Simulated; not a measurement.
# Nb$_{2}$O$_{5}$: 7 runs along one coordinate

System: Nb$_{2}$O$_{5}$ (7 atoms in the cell).
Method: DFT r2SCAN, scalar-relativistic, plane waves, PAW, no spin polarisation.

The 7 runs differ only in the geometry, by a shift of atoms along one path in a fixed cell. The shift s is measured from run 4: Nb2 moves along the Cartesian direction (−1.00, 0.00, 0.00), and Nb1 with it in fixed proportion. The structure derives from a Materials Project entry.

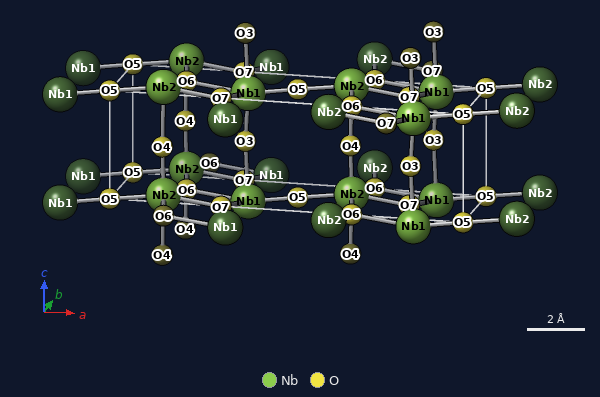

Figure 1. The structure of run 4 (ball-and-stick view of the cell 2 times as large as that of the calculation, set on its symmetry axes, seen slightly off an axis; neighbours outside the cell are drawn fainter; atoms are numbered from 1 in the order of the input). An atom can appear more than once, as a periodic image.

### Input of run 4
```yaml
crystal:
  lattice:
    - [6.4474698284, -1.9119285147, 0.0076901944]
    - [6.4474698284, 1.9119285147, 0.0076901944]
    - [-0.0535874754, 0.0, 3.982376598]
  atoms:
    - { symbol: Nb, position: [0.8594618543, 0.8594618543, 0.9334641902] }
    - { symbol: Nb, position: [0.1521704291, 0.1521704291, 0.0664908846] }
    - { symbol: O, position: [0.8512102728, 0.8512102728, 0.487944793] }
    - { symbol: O, position: [0.1487897272, 0.1487897272, 0.512055207] }
    - { symbol: O, position: [0.0, 0.0, 0.0] }
    - { symbol: O, position: [0.6847908524, 0.6847908524, 0.0039708314] }
    - { symbol: O, position: [0.3152091476, 0.3152091476, 0.9960291686] }
basis:
  ecutwfc: 500
kpoints:
  mp_grid: { grid: [6, 6, 6] }
hamiltonian:
  xc: r2scan
scf:
  occupations: { method: gaussian, width: 0.05 }
output:
  forces: true
  stress: true
  eigenvalues: true
```

Command:
```bash
dft run input.yaml --threads 2 --pin off --max-ram 5120MiB --backend cpu --events-out ev --progress --plain --runs-dir out
```

Run 3 differs from it as follows:
```diff
-    - { symbol: Nb, position: [0.8594618543, 0.8594618543, 0.9334641902] }
-    - { symbol: Nb, position: [0.1521704291, 0.1521704291, 0.0664908846] }
+    - { symbol: Nb, position: [0.8633392821, 0.8633392821, 0.9334492151] }
+    - { symbol: Nb, position: [0.1560478569, 0.1560478569, 0.0664759095] }
```

### Results, with one run withheld

| run | shift s of Nb2 (Å) | free energy per atom, from the lowest run given (meV) | pressure (GPa) | gap on the mesh (eV) | force along the path (eV/Å) |
| --- | --- | --- | --- | --- | --- |
| 1 | −0.1000 | 51.39 | 3.09 | 2.59 | 4.962 |
| 2 | −0.0750 | 35.60 | 2.25 | 2.63 | 3.907 |
| 3 | −0.0500 | ? | ? | ? | ? |
| 4 | 0.0000 | 7.21 | 0.55 | 2.71 | 1.574 |
| 5 | 0.0250 | 2.64 | 0.24 | 2.72 | 1.000 |
| 6 | 0.0500 | 0.00 | 0.06 | 2.73 | 0.485 |
| 7 | 0.1750 | 13.98 | 0.98 | 2.69 | −2.234 |

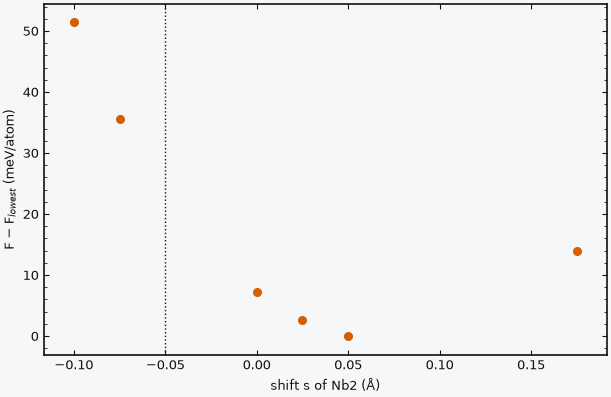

Figure 2. Free energy per atom of the runs given; the dotted line marks run 3.

Fit the runs given and predict run 3.

A cubic polynomial in the coordinate, fitted to the 6 runs given, misses them by at most 0.26 meV per atom. With x = s − 0.0125, it reads F = 4.4966 − 180.59 x + 1835.3 x² − 2248.3 x³ (meV per atom). At run 3 it gives 23.50 meV per atom, and the run itself gives 23.30. The slope of the fit gives a force −dF/ds of 3.054 eV/Å along the path (summed over the atoms that move), and the printed forces give 3.005 eV/Å. The fit has its minimum at s = 0.0672 Å. The gap on the mesh lies between 2.59 eV (run 1) and 2.73 eV (run 6); run 3 has 2.66 eV. These are gaps of this functional on this mesh, which can miss the band edges; they aren't the measured gap.

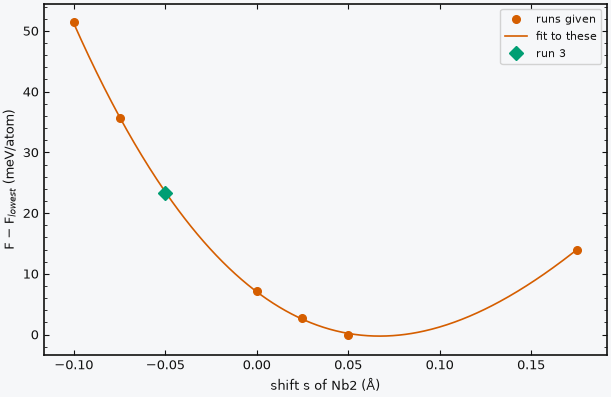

Figure 3. The fit and the withheld run.

### Output, shortened to warnings, some set-up lines, iterations and results (run 3)
```
Basis set: ecut = 500 eV, 2473 PW (Γ), exchange–correlation on 200×200×120 points (64 copies of the dense FFT grid, shifted against one another)
Symmetry: 2 space group operations
k-points: 68 of 216 (time reversal used)
Initial density: superposition of atomic densities (neutral atoms: chi_scale 0, normalization atom), corrected by the library's trained network
[...]
SCF iter   1: F=—  HF=-11977.175077 eV  |F-HF|=—  |Δ(HF+E_count)|=         —  Δρ=1.61e-2  dr2=3.38e-1  dr2_τ=5.34e-1  ethr=1.77e-3  ⟨swp⟩=6.1  Hψ=9528  notcnv=0
SCF iter   2: F=—  HF=-11977.171775 eV  |F-HF|=—  |Δ(HF+E_count)|=   3.30e-3  Δρ=7.98e-3  dr2=2.64e-2  dr2_τ=2.10e-2  ethr=6.03e-4  ⟨swp⟩=2.9  Hψ=4621  notcnv=0  defer=98
SCF iter   3: F=—  HF=-11977.169001 eV  |F-HF|=—  |Δ(HF+E_count)|=   2.77e-3  Δρ=3.16e-3  dr2=6.74e-3  dr2_τ=6.18e-4  ethr=4.72e-5  ⟨swp⟩=2.0  Hψ=3838  notcnv=0  defer=30
SCF iter   4: F=—  HF=-11977.168665 eV  |F-HF|=—  |Δ(HF+E_count)|=   3.36e-4  Δρ=1.52e-3  dr2=1.65e-3  dr2_τ=1.68e-4  ethr=1.20e-5  ⟨swp⟩=2.7  Hψ=4055  notcnv=0  defer=30
SCF iter   5: F=—  HF=-11977.168541 eV  |F-HF|=—  |Δ(HF+E_count)|=   1.24e-4  Δρ=3.65e-4  dr2=1.19e-4  dr2_τ=1.67e-5  ethr=2.94e-6  ⟨swp⟩=2.0  Hψ=3406  notcnv=0  defer=30
SCF iter   6: F=—  HF=-11977.168579 eV  |F-HF|=—  |Δ(HF+E_count)|=   3.86e-5  Δρ=9.48e-5  dr2=1.42e-5  dr2_τ=1.08e-6  ethr=2.12e-7  ⟨swp⟩=2.8  Hψ=4353  notcnv=0  defer=30
SCF iter   7: F=—  HF=-11977.168717 eV  |F-HF|=—  |Δ(HF+E_count)|=   1.38e-4  Δρ=6.94e-5  dr2=4.50e-6  dr2_τ=5.99e-7  ethr=2.54e-8  ⟨swp⟩=2.0  Hψ=3480  notcnv=0  defer=30
SCF iter   8: F=—  HF=-11977.168717 eV  |F-HF|=—  |Δ(HF+E_count)|=   1.20e-7  Δρ=1.69e-5  dr2=3.34e-7  dr2_τ=3.88e-8  ethr=8.03e-9  ⟨swp⟩=2.0  Hψ=3417  notcnv=0  defer=30
SCF iter   9: F=-11977.168717 eV  HF=-11977.168717 eV  |F-HF|=5.57e-10  |Δ(HF+E_count)|=   1.94e-7  Δρ=9.43e-6  dr2=9.23e-8  dr2_τ=1.14e-8  ethr=1.79e-10  ⟨swp⟩=5.8  Hψ=8272  …
SCF 1 converged in 9 iterations: F = -11977.168717 eV  dr2 = 9.23e-8
SCF converged after 9 iterations
Free energy (F): -11977.168717 eV
Harris-Foulkes:  -11977.168717 eV  (|F-HF|=5.57e-10)
Internal energy: -11977.168717 eV  (E = F + TS)
E sigma→0 (E₀):  -11977.168717 eV
Fermi energy:    7.301330 eV
--- Per-component energies (eV) ---
  E_band       = -532.449338
  E_kinetic    = 1666.616398
  E_local      = -4733.660317  (includes V_loc(G=0)·N_el)
  E_nonlocal   = 465.265706
  E_hartree    = 1701.607150
  E_xc         = -705.953963
  E_vxc        = -1001.332280  (∫ρ·V_xc dr)
  E_paw        = -6977.028297  (= ΣΔE_a)
  E_vpaw       = -396.568635  (= ΣTr[D̂ρ^β])
  E_aug_tail   = 0.005295  (compensation charges beyond the density's cutoff)
  E_vtau       = 64.003529  (kinetic-family band-sum trace: ∫τ·v_τ [+ j·A + Jᵃ·Aᵃ] dr)
  E_ewald      = -3393.476123
  E_core_change = -0.544566  (= ΣΔE_core)
  E_smearing   = -0.000000  (= −TS)
  E_closure    = 0.000000  (closes the sum)
  Σ components = -11977.168717   (vs F -11977.168717, Δ=0.00e0)
--- Forces (eV/Å), atoms counted from 1 ---
  atom   1  Nb    -2.26677771     0.00000000     0.13877547
  atom   2  Nb    -0.73777585     0.00000000     0.18779828
  atom   3  O      0.14816844    -0.00000000    -0.26214918
  atom   4  O     -0.00805552    -0.00000000    -0.17489021
  atom   5  O      2.25814064    -0.00000000     0.13774558
  atom   6  O      0.07146890    -0.00000000    -0.01482716
  atom   7  O      0.53493303    -0.00000000    -0.01230648
  max |Σ_I F_I| component: 1.46e-4 eV/Å
--- Stress (GPa, compression-positive) ---
        4.950634      -0.000000       0.453114
       -0.000000       0.689823      -0.000000
        0.453114      -0.000000      -1.001752
  P = ⅓ Tr σ = 1.5462 GPa (15.462 kbar)
```

Timing: 7 timed runs behind this (r2SCAN single point; inputs of 7 atoms) needed 21 to 24 s of wall time each (median 23 s), on 2 threads of Intel Xeon Platinum 8259CL (Skylake/Cascade Lake). The hosts were shared, and the program was a development build.
